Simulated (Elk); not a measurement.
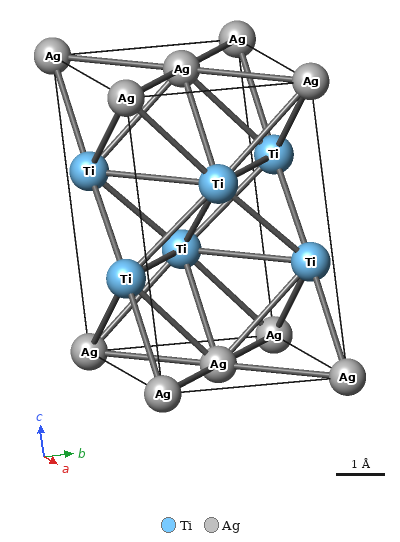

The structure (ball-and-stick view of the reduced cell, seen slightly off an axis). An atom can appear more than once, as a periodic image. Near neighbours in the periodic cell (some may lie outside the picture): Ti has 4 Ag at 2.91 Å and 8 Ti at 2.79 to 2.95 Å; Ag has 4 Ag at 2.95 Å and 8 Ti at 2.91 Å.

## Ti$_{2}$Ag: single-point calculation

System: Ti$_{2}$Ag (I4/mmm, 6 atoms in the cell).
Method: DFT, PBEsol, all-electron APW+lo, core hole, Dirac cores, scalar-relativistic bands, no spin polarisation (Elk 11.2.3 (patched build)).

The structure derives from a Materials Project entry. It belongs to a series of runs on one base structure; here: hole of 1 electron in 2p3/2 of atom 1 (Ti).

## Input file (elk.in)
```
tasks
  0

xctype
  22

rgkmax
  7.0

gmaxvr
  12.0

lmaxapw
  8

lmaxo
  6

lmaxi
  3

nrmtscf
  1.5

nempty
  5

epspot
  1e-06

epsengy
  1e-05

maxscl
  120

lradstp
  4

swidth
  0.003

sppath
  './'

avec
  -2.78293186036 2.78293186036 11.17198123463
  2.78293186036 -2.78293186036 11.17198123463
  5.56586372073 5.56586372073 -22.34396246925

atoms
  3
  'Ti_h1.in'
  1
  0.328489380000 0.328489380000 0.000000000000   0.000 0.000 0.000
  'Ti.in'
  3
  0.328489380000 0.328489380000 0.500000000000   0.000 0.000 0.000
  0.671510620000 0.671510620000 0.000000000000   0.000 0.000 0.000
  0.671510620000 0.671510620000 0.500000000000   0.000 0.000 0.000
  'Ag.in'
  2
  0.000000000000 0.000000000000 0.000000000000   0.000 0.000 0.000
  0.000000000000 0.000000000000 0.500000000000   0.000 0.000 0.000

ngridk
  9 9 9
```

Launch command:
```bash
OMP_NUM_THREADS=2 elk
```

## Standard output
```
┌─────────────────────────────────┐
│ Elk code version 11.2.3 started │
└─────────────────────────────────┘

Info(readinput): the functional depends on the density's gradient
 twice the muffin-tin radial points are taken where nrmtscf is not given

┌──────────────────┐
│ Current task : 0 │
└──────────────────┘

Info(findsymcrys): atomic basis shift (lattice) :
  0.6715106200      0.6715106200       0.000000000
See GEOMETRY.OUT for new atomic positions

┌──────────────────┐
│ Elk code stopped │
└──────────────────┘
```

## INFO.OUT (set-up, first and last loops)
```
┌─────────────────────────┐
│ Elk code version 11.2.3 │
└─────────────────────────┘

All units are atomic (Hartree, Bohr, etc.)

┌─────────────────────────────────────────────────┐
│ Ground-state run starting from atomic densities │
└─────────────────────────────────────────────────┘

Lattice vectors :
  -2.782931860       2.782931860       11.17198123
   2.782931860      -2.782931860       11.17198123
   5.565863721       5.565863721      -22.34396247

Reciprocal lattice vectors :
 -0.1266748251E-11   1.128878755      0.2812028223
   1.128878755     -0.1266748251E-11  0.2812028223
  0.5644393775      0.5644393775     -0.1232411066E-17

Unit cell volume      :    692.1900150
Brillouin zone volume :   0.3583556654

Muffin-tin inner radius fraction :   0.1000000000E-01

Nuclei treated as point charges

Species : 1 (Ti_h1)
 parameters loaded from : Ti_h1.in
 name : titanium
 nuclear charge    :   -22.00000000
 electronic charge :    22.00000000
 atomic mass :    87256.20317
 muffin-tin radius :    2.440000000
 number of radial points in muffin-tin :    749
 inner part over the whole radius :   0.9948687789E-02
 number on inner part of muffin-tin    :    533
 approximate nuclear radius :   0.6805665174E-04
 number of mesh points to nuclear radius :    258
 atomic positions (lattice), magnetic fields (Cartesian) :
  1 :   0.00000000  0.00000000  0.00000000    0.00000000  0.00000000  0.00000000

Species : 2 (Ti)
 parameters loaded from : Ti.in
 name : titanium
 nuclear charge    :   -22.00000000
 electronic charge :    22.00000000
 atomic mass :    87256.20317
 muffin-tin radius :    2.440000000
 number of radial points in muffin-tin :    749
 inner part over the whole radius :   0.9948687789E-02
 number on inner part of muffin-tin    :    533
 approximate nuclear radius :   0.6805665174E-04
 number of mesh points to nuclear radius :    258
 atomic positions (lattice), magnetic fields (Cartesian) :
  1 :   0.00000000  0.00000000  0.50000000    0.00000000  0.00000000  0.00000000
  2 :   0.34302124  0.34302124  0.00000000    0.00000000  0.00000000  0.00000000
  3 :   0.34302124  0.34302124  0.50000000    0.00000000  0.00000000  0.00000000

Species : 3 (Ag)
 parameters loaded from : Ag.in
 name : silver
 nuclear charge    :   -47.00000000
 electronic charge :    47.00000000
 atomic mass :    196631.6998
 muffin-tin radius :    2.640000000
 number of radial points in muffin-tin :    897
 inner part over the whole radius :   0.9861072711E-02
 number on inner part of muffin-tin    :    645
 approximate nuclear radius :   0.8648227117E-04
 number of mesh points to nuclear radius :    334
 atomic positions (lattice), magnetic fields (Cartesian) :
  1 :   0.67151062  0.67151062  0.00000000    0.00000000  0.00000000  0.00000000
  2 :   0.67151062  0.67151062  0.50000000    0.00000000  0.00000000  0.00000000

Total number of atoms per unit cell :    6
Total muffin-tin volume :    397.5439370
 ratio of muffin-tin to unit cell volume :   0.5743277545

Spin treatment :
 spin-unpolarised

Number of Bravais lattice symmetries :    8
Number of crystal symmetries         :    4
Crystal has no inversion symmetry
Complex Hermitian eigensolver will be used

k-point grid :      9     9     9
k-point offset :    0.000000000       0.000000000       0.000000000
k-point set is reduced with full crystal symmetry group
Total number of k-points :      225

Muffin-tin radius times maximum |G+k| :    7.000000000
 using average radius
Maximum |G+k| for APW functions       :    2.792553191
Maximum (1/2)|G+k|²                   :    3.899176664
Maximum |G| for potential and density :    12.00000000
Constant for pseudocharge density :    8
 order of it for each species :   15  15  15
 order of it for pair densities of each species (exact exchange by exxq0 0: 15) :    9   9  11
Radial integration step length :    4

G-vector grid sizes :     48    48    96
Number of G-vectors :    20223

Maximum angular momentum used for
 APW functions            :    8
 outer part of muffin-tin :    6
 inner part of muffin-tin :    3

Total nuclear charge    :   -182.0000000
Total core charge       :    95.00000000
Total valence charge    :    87.00000000
Total excess charge     :    0.000000000
Total electronic charge :    182.0000000

Effective Wigner radius, rₛ :   0.9683264116

Number of empty states         :     30
Total number of valence states :     74
Total number of core states    :     96

Third-order local-orbitals added for an l without core states : T
Total number of local-orbitals :    108

Exchange-correlation functional :     22     0     0
 PBEsol, Phys. Rev. Lett. 100, 136406 (2008)
 gradient requirement :    1
 generalised gradient approximation (GGA)

Smearing type :    3
 Fermi-Dirac
Smearing width :   0.3000000000E-02
Effective electronic temperature (K) :    947.3250744

Mixing type :    3
 Broyden mixing, J. Phys. A: Math. Gen. 17, L317 (1984)

Kohn-Sham potential initialised from atomic data

┌──────────────────────────────┐
│ Self-consistent loop started │
└──────────────────────────────┘

┌─────────────────┐
│ Loop number : 1 │
└─────────────────┘

Energies :
 Fermi                       :     0.16593667129163
 sum of occupied eigenvalues :     -8358.8248736802
 electron kinetic            :      14519.127578290
 core electron kinetic       :      13866.098152886
 Coulomb                     :     -28086.705612734
 Coulomb potential           :     -22345.488882754
 nuclear-nuclear             :     -1728.4749392448
 electron-nuclear            :     -30425.760309847
 Hartree                     :      4067.5296363572
 Madelung                    :     -16913.961171357
 xc potential                :     -532.46356921608
 exchange                    :     -445.40021387696
 correlation                 :     -10.058740206787
 electron entropic           :    -0.59626804193331E-02
 total energy                :     -14023.042951208

Charges :
 core                        :    95.00000000
 valence                     :    87.00000000
 interstitial                :    8.708407279
 muffin-tins (core leakage)
  species : 1 (Ti_h1)
   atom 1                    :    22.51664510     ( -0.6848651708E-06)
  species : 2 (Ti)
   atom 1                    :    20.35150165     ( -0.7607019619E-06)
   atom 2                    :    20.41300560     ( -0.7607013028E-06)
   atom 3                    :    20.37722827     ( -0.7607018411E-06)
  species : 3 (Ag)
   atom 1                    :    44.81072735     ( -0.1158214225E-05)
   atom 2                    :    44.82248476     ( -0.1158214005E-05)
 total in muffin-tins        :    173.2915927
 total calculated charge     :    181.9990634
 total charge                :    182.0000000
 error                       :   0.9365893021E-03

┌─────────────────┐
│ Loop number : 2 │
└─────────────────┘

Energies :
 Fermi                       :     0.16875140209084
 sum of occupied eigenvalues :     -8359.3917009407
 electron kinetic            :      14521.901752114
 core electron kinetic       :      13866.811721805
 Coulomb                     :     -28089.266578125
 Coulomb potential           :     -22341.360516002
 nuclear-nuclear             :     -1728.4749392448
 electron-nuclear            :     -30435.042297081
 Hartree                     :      4074.2506582003
 Madelung                    :     -16918.586320124
 xc potential                :     -539.93293705299
 exchange                    :     -445.47883508222
 correlation                 :     -10.060102361149
 electron entropic           :    -0.57273890380661E-02
 total energy                :     -14022.909490844

Charges :
 core                        :    95.00000000
 valence                     :    87.00000000
 interstitial                :    8.687950155
 muffin-tins (core leakage)
  species : 1 (Ti_h1)
   atom 1                    :    22.10575255     ( -0.6848651690E-06)
  species : 2 (Ti)
   atom 1                    :    20.35418507     ( -0.7607022035E-06)
   atom 2                    :    20.43371773     ( -0.7607013597E-06)
   atom 3                    :    20.40197996     ( -0.7607018304E-06)
  species : 3 (Ag)
   atom 1                    :    45.00135913     ( -0.1158218947E-05)
   atom 2                    :    45.01505542     ( -0.1158219678E-05)
 total in muffin-tins        :    173.3120498
 total calculated charge     :    181.9990539
 total charge                :    182.0000000
 error                       :   0.9461165766E-03

RMS change in Kohn-Sham potential (target) :   0.5840852083     (  0.1000000000E-05)
Absolute change in total energy (target)   :   0.1334603648     (  0.1000000000E-04)

[... loops left out ...]

┌──────────────────┐
│ Loop number : 31 │
└──────────────────┘

Energies :
 Fermi                       :     0.26609022758402
 sum of occupied eigenvalues :     -8355.3906582517
 electron kinetic            :      14546.934209935
 core electron kinetic       :      13865.916190416
 Coulomb                     :     -28114.092531614
 Coulomb potential           :     -22302.385697225
 nuclear-nuclear             :     -1728.4749392448
 electron-nuclear            :     -30524.140138419
 Hartree                     :      4138.5225460498
 Madelung                    :     -16962.899683001
 xc potential                :     -599.93917096095
 exchange                    :     -447.17065959555
 correlation                 :     -10.078128704515
 electron entropic           :    -0.57783713097271E-02
 total energy                :     -14024.412888351

Charges :
 core                        :    95.00000000
 valence                     :    87.00000000
 interstitial                :    7.839920958
 muffin-tins (core leakage)
  species : 1 (Ti_h1)
   atom 1                    :    20.62508543     ( -0.6848688425E-06)
  species : 2 (Ti)
   atom 1                    :    20.37952766     ( -0.7607152597E-06)
   atom 2                    :    20.38880902     ( -0.7607156203E-06)
   atom 3                    :    20.38770382     ( -0.7607160075E-06)
  species : 3 (Ag)
   atom 1                    :    46.18936597     ( -0.1158274191E-05)
   atom 2                    :    46.18958715     ( -0.1158275250E-05)
 total in muffin-tins        :    174.1600790
 total calculated charge     :    181.9990648
 total charge                :    182.0000000
 error                       :   0.9352226282E-03

RMS change in Kohn-Sham potential (target) :   0.4964367741E-06 (  0.1000000000E-05)
Absolute change in total energy (target)   :   0.5857724318E-05 (  0.1000000000E-04)

Convergence targets achieved

┌──────────────────┐
│ Loop number : 32 │
└──────────────────┘

Energies :
 Fermi                       :     0.26609025607109
 sum of occupied eigenvalues :     -8355.3906576872
 electron kinetic            :      14546.934206241
 core electron kinetic       :      13865.916188483
 Coulomb                     :     -28114.092529681
 Coulomb potential           :     -22302.385690957
 nuclear-nuclear             :     -1728.4749392448
 electron-nuclear            :     -30524.140140414
 Hartree                     :      4138.5225499780
 Madelung                    :     -16962.899684202
 xc potential                :     -599.93917297088
 exchange                    :     -447.17065912209
 correlation                 :     -10.078128706262
 electron entropic           :    -0.57783694217646E-02
 total energy                :     -14024.412889638

Charges :
 core                        :    95.00000000
 valence                     :    87.00000000
 interstitial                :    7.839921435
 muffin-tins (core leakage)
  species : 1 (Ti_h1)
   atom 1                    :    20.62508248     ( -0.6848686400E-06)
  species : 2 (Ti)
   atom 1                    :    20.37952990     ( -0.7607160732E-06)
   atom 2                    :    20.38881060     ( -0.7607161461E-06)
   atom 3                    :    20.38770186     ( -0.7607162971E-06)
  species : 3 (Ag)
   atom 1                    :    46.18936630     ( -0.1158273729E-05)
   atom 2                    :    46.18958742     ( -0.1158275069E-05)
 total in muffin-tins        :    174.1600786
 total calculated charge     :    181.9990648
 total charge                :    182.0000000
 error                       :   0.9352226068E-03

┌──────────────────────────────┐
│ Self-consistent loop stopped │
└──────────────────────────────┘

Wrote STATE.OUT
```

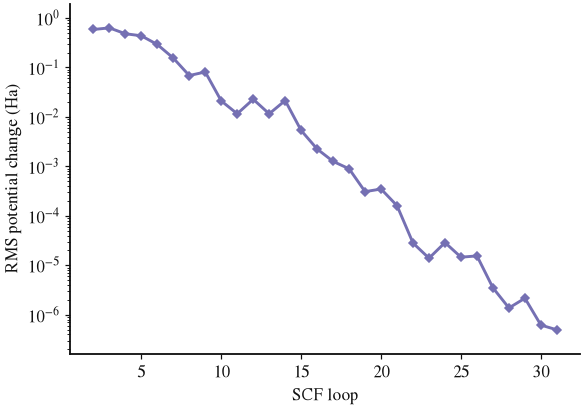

Convergence of the self-consistent field: RMS potential change against the SCF loop. The residual comes down, with one marked jump up, by a factor of about 2, at step 24.

## Key numbers

- outcome: converged
- space group (tolerance 0.01 Å): I4/mmm (139)
- total energy: −14024.412890 hartree
- Fermi energy: 0.266090 hartree
- hardware: 2 threads of Arm Neoverse V2, 24 GiB of memory available, shared host
- wall time: 7.5 min (CPU time 15 min)
- peak memory: 0.26 GiB
